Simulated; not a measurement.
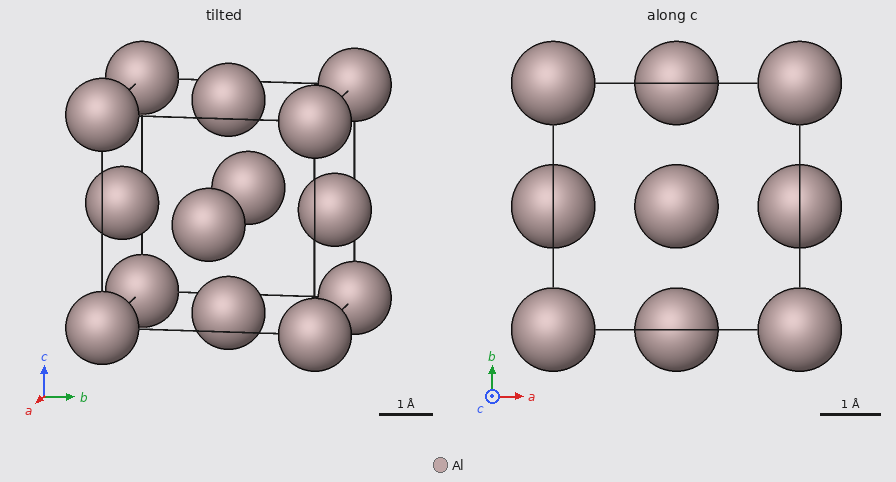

View slightly off an axis and along the c axis, drawn as a spheres-only model. One conventional unit cell is outlined, and atoms on its boundary appear in each equivalent place.

Al, space group Fm-3m (No. 225), a = 4.15 Å, b = 4.15 Å, c = 4.15 Å, α = 90.00°, β = 90.00°, γ = 90.00°.

The numbers come from DFT PBE, scalar-relativistic, plane waves, PAW, using a cutoff energy of 420 eV, k-points about 0.13 Å⁻¹ apart, Gaussian smearing of 0.15 eV, no spin polarisation.

**What is the electronic character?**

No gap: in this calculation bands cross the Fermi level.

**State the hydrostatic pressure.**

The computed pressure is -5.0 GPa (stretched: it would shrink).

Origin of the cell: a structure as deposited in the Crystallography Open Database. The cell was then strained or its atoms displaced on purpose. The program was used for an electronic-structure calculation on it.

At this level of theory the run's own cell isn't at rest (stretched, at -5 GPa), so its distances can differ from those at equilibrium, the more so the softer the solid.

Time and hardware: the PBE single point behind this took 2.2 s of wall time on one thread of Arm Neoverse V1, with a peak memory of 0.28 GiB. Launch command: `dft run input.yaml --threads 1 --pin off --max-ram 2560MiB --backend cpu --events-out ev --progress --plain --runs-dir out`. The host was shared, and the program was a development build.
